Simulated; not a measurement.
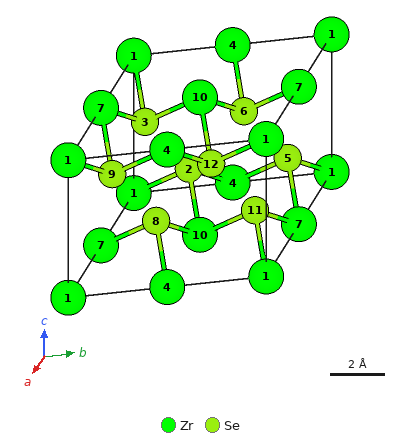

*The starting structure (ball-and-stick view of the cell of the calculation, seen at an oblique angle; atoms are numbered from 1 in the order of the input).*

Near neighbours in the crystal (not all of them lie inside the picture): Zr has 6 Se at 2.69 Å; Se has 3 Zr at 2.69 Å.

# Molecular dynamics of ZrSe2 (part 1 of 2)

The run: molecular dynamics of ZrSe2 (12 atoms in the cell). Method and program: DFT, r2SCAN, plane waves, PAW.

The structure derives from an entry of the Crystallography Open Database. The run did not end well. The geometry comes from this level: r2scan-rvv10. It belongs to a series of runs on one base structure; here: nve at 1000 K. Figures and captions count atoms from 1; the log counts them from 0 in places.

## The input
```yaml
crystal:
  lattice:
    - [7.5787710572, -1.0e-10, 0.0]
    - [-3.7893855285, 6.563408265, 0.0]
    - [0.0, 0.0, 6.1806783669]
  atoms:
    - { symbol: Zr, position: [0.0, 0.0, 0.0] }
    - { symbol: Se, position: [0.1666666667, 0.3333333333, 0.2537453252] }
    - { symbol: Se, position: [0.3333333333, 0.1666666667, 0.7462546748] }
    - { symbol: Zr, position: [0.0, 0.5, 0.0] }
    - { symbol: Se, position: [0.1666666667, 0.8333333333, 0.2537453252] }
    - { symbol: Se, position: [0.3333333333, 0.6666666667, 0.7462546748] }
    - { symbol: Zr, position: [0.5, 0.0, 0.0] }
    - { symbol: Se, position: [0.6666666667, 0.3333333333, 0.2537453252] }
    - { symbol: Se, position: [0.8333333333, 0.1666666667, 0.7462546748] }
    - { symbol: Zr, position: [0.5, 0.5, 0.0] }
    - { symbol: Se, position: [0.6666666667, 0.8333333333, 0.2537453252] }
    - { symbol: Se, position: [0.8333333333, 0.6666666667, 0.7462546748] }
kpoints:
  mp_grid: { grid: [3, 3, 2] }
hamiltonian:
  xc: r2scan
scf:
  occupations: { method: fermi_dirac, width: 0.086 }
md:
  ensemble: nve
  temperature: 1000
  timestep: 2.0
  n_steps: 30
  initial_velocities: maxwell_boltzmann
  seed: 4867
```

Run as:
```bash
dft run input.yaml --threads 4 --pin off --max-ram 3686MiB --backend cpu --events-out ev --progress --plain --runs-dir out
```

## Output
```
Warning: md: disabling space-group detection — thermal motion breaks the input geometry's symmetry, so no spatial operation reduces the k-mesh or symmetrises the density; time reversal is kept, so that k and −k are solved as one point where they differ and the mesh holds both, and exact exchange and, on two spinor components, a DFT+U term hold to it where the run has them: on two components no moment then forms, and a state that bears one, which a typed moment (crystal.atoms[].spin; refused beside efield: under a hybrid functional) reaches, can lie lower, under hf by electronvolts; crystal.symmetry.detect: false (a key that needs symmetry detection or time reversal refuses this as the deck is read) with time_reversal: false beside it drops time reversal too
Engine: dft, aarch64-unknown-linux-gnu
Pseudopotentials: kind: paw
Pseudopotential: Zr, paw, valence charge 12, recommended cutoff 500 eV (meta_gga), Zr.paw
Pseudopotential: Se, paw, valence charge 16, recommended cutoff 500 eV (meta_gga), Se.paw
Functional definition: r2SCAN
  parameter k0 = 0.174
  parameter k1 = 0.065
  parameter a1 = 4.9479
  exchange = r2scan_x(k0 = k0, k1 = k1, a1 = a1)
  correlation = r2scan_c
Crystal: 12 atoms, lattice volume = 307.443 Å³
Basis set: ecut = 500 eV, 7769 PW (Γ), exchange–correlation on 240×240×192 points (64 copies of the dense FFT grid, shifted against one another)
Bands: 106, of which v1, the nominal top of the filled ones, is band 88 counted from 1 (87 counted from 0)
Symmetry: 1 space group operations
k-points: 10 of 18 (time reversal used)
Non-local potential: Zr, projectors of the file, l = 0: 3, l = 1: 2, l = 2: 2, l = 3: 2
Non-local potential: Se, projectors of the file, l = 0: 2, l = 1: 2, l = 2: 3, l = 3: 1
PAW form: soft (Blöchl's): semilocal exchange-correlation on the pseudo side does not see the compensation charge
PAW frozen core: Zr, regenerated for the run's functional (the file was generated under x = pbe(κ = 0.804, μ = 0.2195149727645171), c = pbe(β = 0.06672455060314922))
PAW frozen core: Se, regenerated for the run's functional (the file was generated under x = pbe(κ = 0.804, μ = 0.2195149727645171), c = pbe(β = 0.06672455060314922))
PAW one-centre angular grid: Zr, 590 points (default); XC on 160 Gauss nodes
PAW one-centre angular grid: Se, 590 points (default); XC on 160 Gauss nodes
Initial density: superposition of atomic densities (neutral atoms: chi_scale 0, normalization atom), corrected by the library's trained network
Initial wavefunctions: pseudopotential atomic-orbital guess
Functional: x = r2scan, c = r2scan; τ floored in thin density (d = 2e-4 eV/Å³)
SCF iter   1: F=—  HF=-60624.005228 eV  |F-HF|=—  |Δ(HF+E_count)|=         —  Δρ=1.06e-2  dr2=1.00e0  dr2_τ=9.35e-2  ethr=1.77e-3  ⟨swp⟩=5.3  Hψ=3360  notcnv=0  defer=12
preconditioner: auto → Resta (q_TF=auto, 2.486 Å⁻¹)  ε∞=5.1  [insulator: Δε(μ)=0.826 eV  Ē_g=8.349 eV  σ=0.086 eV  W_gap=0.98  n_scr=70 (ndim 8)  ℏωp=16.9 eV  f_vac=0.061  D(μ)=0.07/eV (n_scr^D=0)  ε∞_Penn≈5.1]
SCF iter   2: F=—  HF=-60623.940067 eV  |F-HF|=—  |Δ(HF+E_count)|=   6.52e-2  Δρ=3.20e-3  dr2=3.30e-2  dr2_τ=1.88e-2  ethr=5.68e-4  ⟨swp⟩=2.8  Hψ=1571  notcnv=0  defer=57
SCF iter   3: F=—  HF=-60623.947277 eV  |F-HF|=—  |Δ(HF+E_count)|=   7.21e-3  Δρ=1.66e-3  dr2=6.26e-3  dr2_τ=3.81e-4  ethr=1.87e-5  ⟨swp⟩=2.0  Hψ=1859  notcnv=0  defer=27
automatic band count: iteration 3 solves 103 bands in place of 106: the levels show a gap, and the empty bands left out lie too high to hold charge; the band table lists the bands solved (type scf.n_extra_bands for more)
SCF iter   4: F=—  HF=-60623.949344 eV  |F-HF|=—  |Δ(HF+E_count)|=   2.07e-3  Δρ=5.53e-4  dr2=6.00e-4  dr2_τ=3.79e-5  ethr=3.56e-6  ⟨swp⟩=2.0  Hψ=1320  notcnv=0  defer=27
SCF iter   5: F=—  HF=-60623.949663 eV  |F-HF|=—  |Δ(HF+E_count)|=   3.19e-4  Δρ=1.07e-4  dr2=4.27e-5  dr2_τ=2.72e-6  ethr=3.41e-7  ⟨swp⟩=3.0  Hψ=1971  notcnv=0  defer=27
SCF iter   6: F=—  HF=-60623.949682 eV  |F-HF|=—  |Δ(HF+E_count)|=   1.88e-5  Δρ=2.45e-5  dr2=1.98e-6  dr2_τ=1.32e-7  ethr=2.43e-8  ⟨swp⟩=2.0  Hψ=1323  notcnv=0  defer=27
SCF iter   7: F=—  HF=-60623.949975 eV  |F-HF|=—  |Δ(HF+E_count)|=   2.93e-4  Δρ=5.23e-6  dr2=2.23e-7  dr2_τ=9.27e-9  ethr=1.13e-9  ⟨swp⟩=2.0  Hψ=1875  notcnv=0  defer=27
SCF iter   8: F=-60623.949975 eV  HF=-60623.949975 eV  |F-HF|=6.11e-10  |Δ(HF+E_count)|=   2.83e-8  Δρ=1.03e-6  dr2=5.06e-9  dr2_τ=8.65e-11  ethr=6.82e-12  ⟨swp⟩=3.0  Hψ=4050  notcnv=0
SCF 1 converged in 8 iterations: F = -60623.949975 eV  dr2 = 5.06e-9
  greatest PAW one-centre occupation: 1.000 electrons in one spin orbital (limit 2), on the Se atom at site 2 (counted from 0), in its partial waves of l = 2
md step     0: t =     0.00 fs  T =  1000.0 K  F+E_penalty+E_count = -60623.94997502 eV  E_kin = 1.421860 eV  conserved = -60622.52811503 eV  (8 SCF iters)
Initial density: handed on by an earlier stage of this run
Initial wavefunctions: those handed on with the density
iter 1 solved again at ethr=2.39e-6 eV; its pass at ethr=3.10e-3 eV (dr2=4.21e-3 eV) is discarded
SCF iter   1: F=—  HF=-60623.933073 eV  |F-HF|=—  |Δ(HF+E_count)|=         —  Δρ=1.11e-3  dr2=4.41e-3  dr2_τ=2.50e-2  ethr=2.39e-6  ⟨swp⟩=2.0  Hψ=5237  notcnv=0
automatic band count: iteration 1 solves 103 bands in place of 106: the levels show a gap, and the empty bands left out lie too high to hold charge; the band table lists the bands solved (type scf.n_extra_bands for more)
preconditioner: auto → Resta (q_TF=auto, 2.486 Å⁻¹)  ε∞=5.8  [insulator: Δε(μ)=0.588 eV  Ē_g=7.758 eV  σ=0.086 eV  W_gap=0.94  n_scr=70 (ndim 8)  ℏωp=16.9 eV  f_vac=0.064  D(μ)=0.24/eV (n_scr^D=0)  ε∞_Penn≈5.8]
SCF iter   2: F=—  HF=-60623.943295 eV  |F-HF|=—  |Δ(HF+E_count)|=   1.02e-2  Δρ=5.87e-4  dr2=9.23e-4  dr2_τ=4.31e-5  ethr=2.39e-6  ⟨swp⟩=2.0  Hψ=1910  notcnv=0
SCF iter   3: F=—  HF=-60623.943209 eV  |F-HF|=—  |Δ(HF+E_count)|=   8.61e-5  Δρ=1.21e-4  dr2=6.27e-5  dr2_τ=8.43e-6  ethr=5.24e-7  ⟨swp⟩=2.0  Hψ=1341  notcnv=0
SCF iter   4: F=—  HF=-60623.943216 eV  |F-HF|=—  |Δ(HF+E_count)|=   7.98e-6  Δρ=4.75e-5  dr2=7.56e-6  dr2_τ=2.93e-7  ethr=3.56e-8  ⟨swp⟩=2.8  Hψ=1916  notcnv=0
SCF iter   5: F=—  HF=-60623.943510 eV  |F-HF|=—  |Δ(HF+E_count)|=   2.94e-4  Δρ=1.19e-5  dr2=8.05e-7  dr2_τ=3.61e-8  ethr=4.30e-9  ⟨swp⟩=2.0  Hψ=1850  notcnv=0
SCF iter   6: F=—  HF=-60623.943510 eV  |F-HF|=—  |Δ(HF+E_count)|=   8.51e-8  Δρ=5.95e-6  dr2=1.57e-7  dr2_τ=6.54e-9  ethr=4.57e-10  ⟨swp⟩=2.0  Hψ=1850  notcnv=0
SCF iter   7: F=—  HF=-60623.943510 eV  |F-HF|=—  |Δ(HF+E_count)|=   5.69e-8  Δρ=2.12e-6  dr2=3.61e-8  dr2_τ=1.63e-9  ethr=8.94e-11  ⟨swp⟩=2.0  Hψ=1850  notcnv=0
SCF iter   8: F=-60623.943510 eV  HF=-60623.943510 eV  |F-HF|=0.00e0  |Δ(HF+E_count)|=   5.20e-9  Δρ=6.00e-7  dr2=2.17e-9  dr2_τ=1.24e-10  ethr=6.82e-12  ⟨swp⟩=4.0  Hψ=3090  notcnv=0
SCF 2 converged in 8 iterations: F = -60623.943510 eV  dr2 = 2.17e-9
  greatest PAW one-centre occupation: 1.000 electrons in one spin orbital (limit 2), on the Se atom at site 5 (counted from 0), in its partial waves of l = 2
md step     1: t =     2.00 fs  T =   995.5 K  F+E_penalty+E_count = -60623.94351001 eV  E_kin = 1.415402 eV  conserved = -60622.52810787 eV  (8 SCF iters)
[... from here on the SCF iterations and repeated set-up lines of each step are left out, up to the last step ...]
SCF 3 converged in 8 iterations: F = -60623.925676 eV  dr2 = 2.16e-9
md step     2: t =     4.00 fs  T =   982.9 K  F+E_penalty+E_count = -60623.92567628 eV  E_kin = 1.397588 eV  conserved = -60622.52808836 eV  (8 SCF iters)
SCF 4 converged in 8 iterations: F = -60623.896811 eV  dr2 = 2.25e-9
md step     3: t =     6.00 fs  T =   962.7 K  F+E_penalty+E_count = -60623.89681063 eV  E_kin = 1.368754 eV  conserved = -60622.52805664 eV  (8 SCF iters)
SCF 5 converged in 8 iterations: F = -60623.857454 eV  dr2 = 4.46e-9
md step     4: t =     8.00 fs  T =   935.0 K  F+E_penalty+E_count = -60623.85745378 eV  E_kin = 1.329441 eV  conserved = -60622.52801321 eV  (8 SCF iters)
SCF 6 converged in 4 iterations: F = -60623.808342 eV  dr2 = 1.40e-9
md step     5: t =    10.00 fs  T =   900.5 K  F+E_penalty+E_count = -60623.80834161 eV  E_kin = 1.280384 eV  conserved = -60622.52795806 eV  (4 SCF iters)
SCF 7 converged in 2 iterations: F = -60623.750394 eV  dr2 = 1.16e-8
md step     6: t =    12.00 fs  T =   859.8 K  F+E_penalty+E_count = -60623.75039428 eV  E_kin = 1.222503 eV  conserved = -60622.52789148 eV  (2 SCF iters)
SCF 8 converged in 3 iterations: F = -60623.684703 eV  dr2 = 2.50e-9
md step     7: t =    14.00 fs  T =   813.6 K  F+E_penalty+E_count = -60623.68470340 eV  E_kin = 1.156888 eV  conserved = -60622.52781549 eV  (3 SCF iters)
SCF 9 converged in 2 iterations: F = -60623.612517 eV  dr2 = 6.93e-9
md step     8: t =    16.00 fs  T =   762.9 K  F+E_penalty+E_count = -60623.61251716 eV  E_kin = 1.084785 eV  conserved = -60622.52773196 eV  (2 SCF iters)
SCF 10 converged in 3 iterations: F = -60623.535222 eV  dr2 = 1.29e-9
md step     9: t =    18.00 fs  T =   708.6 K  F+E_penalty+E_count = -60623.53522151 eV  E_kin = 1.007580 eV  conserved = -60622.52764127 eV  (3 SCF iters)
SCF 11 converged in 8 iterations: F = -60623.454318 eV  dr2 = 3.77e-9
md step    10: t =    20.00 fs  T =   651.8 K  F+E_penalty+E_count = -60623.45431823 eV  E_kin = 0.926774 eV  conserved = -60622.52754467 eV  (8 SCF iters)
SCF 12 converged in 3 iterations: F = -60623.371399 eV  dr2 = 6.03e-9
md step    11: t =    22.00 fs  T =   593.6 K  F+E_penalty+E_count = -60623.37139855 eV  E_kin = 0.843955 eV  conserved = -60622.52744394 eV  (3 SCF iters)
SCF 13 converged in 3 iterations: F = -60623.288112 eV  dr2 = 2.88e-9
md step    12: t =    24.00 fs  T =   535.1 K  F+E_penalty+E_count = -60623.28811170 eV  E_kin = 0.760771 eV  conserved = -60622.52734116 eV  (3 SCF iters)
SCF 14 converged in 3 iterations: F = -60623.206130 eV  dr2 = 2.84e-9
md step    13: t =    26.00 fs  T =   477.5 K  F+E_penalty+E_count = -60623.20612956 eV  E_kin = 0.678890 eV  conserved = -60622.52723921 eV  (3 SCF iters)
SCF 15 converged in 2 iterations: F = -60623.127106 eV  dr2 = 6.13e-9
md step    14: t =    28.00 fs  T =   422.0 K  F+E_penalty+E_count = -60623.12710631 eV  E_kin = 0.599965 eV  conserved = -60622.52714083 eV  (2 SCF iters)
SCF 16 converged in 3 iterations: F = -60623.052635 eV  dr2 = 2.25e-9
md step    15: t =    30.00 fs  T =   369.6 K  F+E_penalty+E_count = -60623.05263455 eV  E_kin = 0.525586 eV  conserved = -60622.52704882 eV  (3 SCF iters)
SCF 17 converged in 2 iterations: F = -60622.984200 eV  dr2 = 3.87e-9
md step    16: t =    32.00 fs  T =   321.6 K  F+E_penalty+E_count = -60622.98419954 eV  E_kin = 0.457233 eV  conserved = -60622.52696607 eV  (2 SCF iters)
SCF 18 converged in 3 iterations: F = -60622.923133 eV  dr2 = 9.69e-10
md step    17: t =    34.00 fs  T =   278.7 K  F+E_penalty+E_count = -60622.92313322 eV  E_kin = 0.396238 eV  conserved = -60622.52689542 eV  (3 SCF iters)
SCF 19 converged in 2 iterations: F = -60622.870570 eV  dr2 = 3.35e-9
md step    18: t =    36.00 fs  T =   241.7 K  F+E_penalty+E_count = -60622.87057046 eV  E_kin = 0.343731 eV  conserved = -60622.52683948 eV  (2 SCF iters)
SCF 20 converged in 2 iterations: F = -60622.827410 eV  dr2 = 9.95e-9
md step    19: t =    38.00 fs  T =   211.4 K  F+E_penalty+E_count = -60622.82741018 eV  E_kin = 0.300610 eV  conserved = -60622.52680024 eV  (2 SCF iters)
iter 1 solved again at ethr=5.24e-7 eV; its pass at ethr=3.10e-3 eV (dr2=9.23e-4 eV) is discarded
SCF iter   1: F=—  HF=-60622.790442 eV  |F-HF|=—  |Δ(HF+E_count)|=         —  Δρ=5.30e-4  dr2=8.99e-4  dr2_τ=8.20e-3  ethr=5.24e-7  ⟨swp⟩=1.0  Hψ=3438  notcnv=0
automatic band count: iteration 1 solves 103 bands in place of 106: the levels show a gap, and the empty bands left out lie too high to hold charge; the band table lists the bands solved (type scf.n_extra_bands for more)
preconditioner: auto → Resta (q_TF=auto, 2.486 Å⁻¹)  ε∞=5.8  [insulator: Δε(μ)=0.565 eV  Ē_g=7.705 eV  σ=0.086 eV  W_gap=0.93  n_scr=70 (ndim 8)  ℏωp=16.9 eV  f_vac=0.060  D(μ)=0.20/eV (n_scr^D=0)  ε∞_Penn≈5.8]
SCF iter   2: F=—  HF=-60622.794002 eV  |F-HF|=—  |Δ(HF+E_count)|=   3.56e-3  Δρ=2.85e-4  dr2=1.79e-4  dr2_τ=1.01e-5  ethr=5.11e-7  ⟨swp⟩=2.0  Hψ=1910  notcnv=0
SCF iter   3: F=—  HF=-60622.793990 eV  |F-HF|=—  |Δ(HF+E_count)|=   1.26e-5  Δρ=6.15e-5  dr2=1.24e-5  dr2_τ=1.73e-6  ethr=1.02e-7  ⟨swp⟩=2.0  Hψ=1364  notcnv=0
SCF iter   4: F=—  HF=-60622.794283 eV  |F-HF|=—  |Δ(HF+E_count)|=   2.94e-4  Δρ=2.26e-5  dr2=1.59e-6  dr2_τ=9.83e-8  ethr=7.07e-9  ⟨swp⟩=2.0  Hψ=1750  notcnv=0
SCF iter   5: F=—  HF=-60622.794284 eV  |F-HF|=—  |Δ(HF+E_count)|=   6.45e-7  Δρ=7.39e-6  dr2=2.49e-7  dr2_τ=1.86e-8  ethr=9.04e-10  ⟨swp⟩=2.0  Hψ=1750  notcnv=0
SCF iter   6: F=—  HF=-60622.794284 eV  |F-HF|=—  |Δ(HF+E_count)|=   3.83e-8  Δρ=2.55e-6  dr2=3.10e-8  dr2_τ=2.81e-9  ethr=1.42e-10  ⟨swp⟩=2.0  Hψ=1870  notcnv=0
SCF iter   7: F=-60622.794284 eV  HF=-60622.794284 eV  |F-HF|=1.12e-9  |Δ(HF+E_count)|=   1.22e-8  Δρ=1.05e-6  dr2=5.89e-9  dr2_τ=3.92e-10  ethr=6.82e-12  ⟨swp⟩=4.0  Hψ=3091  notcnv=0
SCF 21 converged in 7 iterations: F = -60622.794284 eV  dr2 = 5.89e-9
md step    20: t =    40.00 fs  T =   188.1 K  F+E_penalty+E_count = -60622.79428414 eV  E_kin = 0.267505 eV  conserved = -60622.52677873 eV  (7 SCF iters)
```

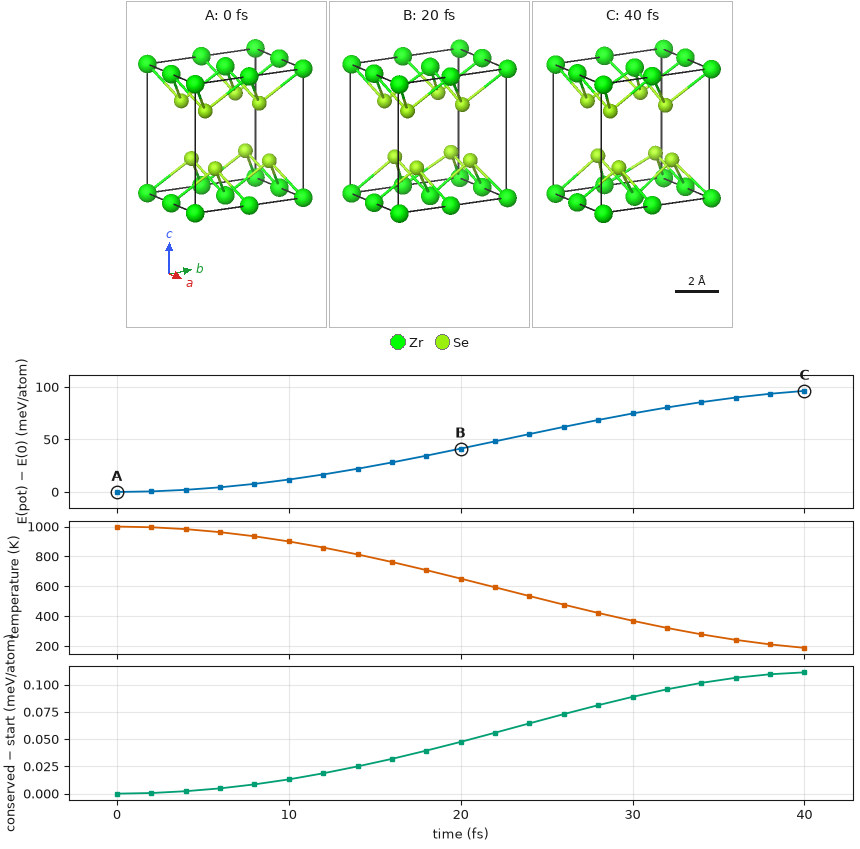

*Frames of the molecular dynamics (ball-and-stick, simulation cell, seen slightly off an axis) above the curves, on which the letters mark them.*

The trajectory kept here has 21 frames over 40 fs. The temperature starts at 1000 K, ranges from 188 to 1000 K and averages 390 K over the second half. The potential energy ends 96.3 meV/atom above its first value. The conserved quantity stays within 0.11 meV/atom. With the common drift removed, the root-mean-square displacement is 0.16 Å.

```
Step cancelled. What follows is not a result of the run: it is the report of the last solve that finished, which converged after 7 SCF iterations.
Free energy (F): -60622.794284 eV
Harris-Foulkes:  -60622.794284 eV  (|F-HF|=1.12e-9)
Internal energy: -60622.786270 eV  (E = F + TS)
E sigma→0 (E₀):  -60622.790277 eV
Entropy (-TS):   -0.008014 eV (-0.668 meV/atom)
Fermi energy:    8.859101 eV
--- Per-component energies (eV) ---
  E_band       = -3715.904197
  E_kinetic    = 2280.811678
  E_local      = -23358.075151  (includes V_loc(G=0)·N_el)
  E_nonlocal   = -4455.249756
  E_hartree    = 11040.535531
  E_xc         = -1414.776075
  E_vxc        = -1695.677295  (∫ρ·V_xc dr)
  E_paw        = -27278.154123  (= ΣΔE_a)
  E_vpaw       = 1340.788997  (= ΣTr[D̂ρ^β])
  E_aug_tail   = -0.001627  (compensation charges beyond the density's cutoff)
  E_vtau       = 90.427426  (kinetic-family band-sum trace: ∫τ·v_τ [+ j·A + Jᵃ·Aᵃ] dr)
  E_ewald      = -17423.099620
  E_core_change = -14.777129  (= ΣΔE_core)
  E_smearing   = -0.008014  (= −TS)
  E_closure    = 0.000000  (closes the sum)
  Σ components = -60622.794284   (vs F -60622.794284, Δ=0.00e0)
--- Forces (eV/Å), atoms counted from 1 ---
  atom   1  Zr     0.90072765    -0.75333025     0.30528490
  atom   2  Se    -1.35778769    -0.03904964    -1.22466816
  atom   3  Se    -0.43693894    -0.06776848    -0.04469483
  atom   4  Zr    -0.62017149     0.72738575     0.66357801
  atom   5  Se    -1.74746757    -1.48835288     0.98051985
  atom   6  Se    -0.70214108     0.12447098    -0.64938469
  atom   7  Zr    -0.05574195     0.70844085    -0.58902612
  atom   8  Se     1.29399610     0.72945747    -0.59296379
  atom   9  Se    -0.18615303     0.75613747    -0.22885263
  atom  10  Zr     1.33126440    -1.43901095     0.04498706
  atom  11  Se     0.89262483     0.91685458     0.28568345
  atom  12  Se     0.68780123    -0.17521688     1.04951399
  max |Σ_I F_I| component: 2.30e-5 eV/Å
End of that report.
Error: SIGTERM received: cancelled by the caller after 20 completed MD steps
```

## Trajectory as extended XYZ (Å, eV, eV/Å), 21 frames, from step=0 to step=20
```
12
Lattice="7.5788 -0.0000 0.0000 -3.7894 6.5634 0.0000 0.0000 0.0000 6.1807" Properties=species:S:1:pos:R:3:forces:R:3 step=0 time_fs=0.0 energy=-60623.94998 temperature=1000.0
Zr    0.0000    0.0000    0.0000    0.0000   0.0000   0.0000
Se    0.0000    2.1878    1.5683    0.0000   0.0000  -0.0523
Se    1.8947    1.0939    4.6124    0.0000   0.0000   0.0523
Zr   -1.8947    3.2817    0.0000    0.0000   0.0000   0.0000
Se   -1.8947    5.4695    1.5683    0.0000   0.0000  -0.0523
Se    0.0000    4.3756    4.6124    0.0000   0.0000   0.0523
Zr    3.7894    0.0000    0.0000    0.0000   0.0000   0.0000
Se    3.7894    2.1878    1.5683    0.0000   0.0000  -0.0523
Se    5.6841    1.0939    4.6124    0.0000   0.0000   0.0523
Zr    1.8947    3.2817    0.0000    0.0000   0.0000   0.0000
Se    1.8947    5.4695    1.5683    0.0000   0.0000  -0.0523
Se    3.7894    4.3756    4.6124    0.0000   0.0000   0.0523
12
Lattice="7.5788 -0.0000 0.0000 -3.7894 6.5634 0.0000 0.0000 0.0000 6.1807" Properties=species:S:1:pos:R:3:forces:R:3 step=1 time_fs=2.0 energy=-60623.94351 temperature=995.5
Zr   -0.0003    0.0065   -0.0017    0.0665  -0.0547   0.0113
Se    0.0117    2.1865    1.5786   -0.1078  -0.0011  -0.1255
Se    1.8989    1.0933    4.6124   -0.0311  -0.0130   0.0605
Zr   -1.8920    3.2728   -0.0003   -0.0883   0.0460   0.0633
Se   -1.8842    5.4800    1.5620   -0.0850  -0.0958  -0.0303
Se   -0.0004    4.3737    4.6150   -0.0358  -0.0059   0.0003
Zr    3.7913   -0.0018    0.0026   -0.0654   0.0639  -0.0009
Se    3.7784    2.1829    1.5717    0.0961   0.0538  -0.1133
Se    5.6871    1.0890    4.6130    0.0007   0.0563   0.0325
Zr    1.8877    3.2937   -0.0038    0.1031  -0.0822  -0.0082
Se    1.8864    5.4611    1.5697    0.0810   0.0528  -0.0438
Se    3.7828    4.3780    4.6040    0.0660  -0.0201   0.1539
```

Time and hardware: the r2SCAN dynamics run behind this (12 atoms in its input) was stopped at its time limit after 7.6 min of wall time on 4 threads of Arm Neoverse N1, with a peak memory of 2 GiB. The host was shared, so the time is rough. The program was a development build.
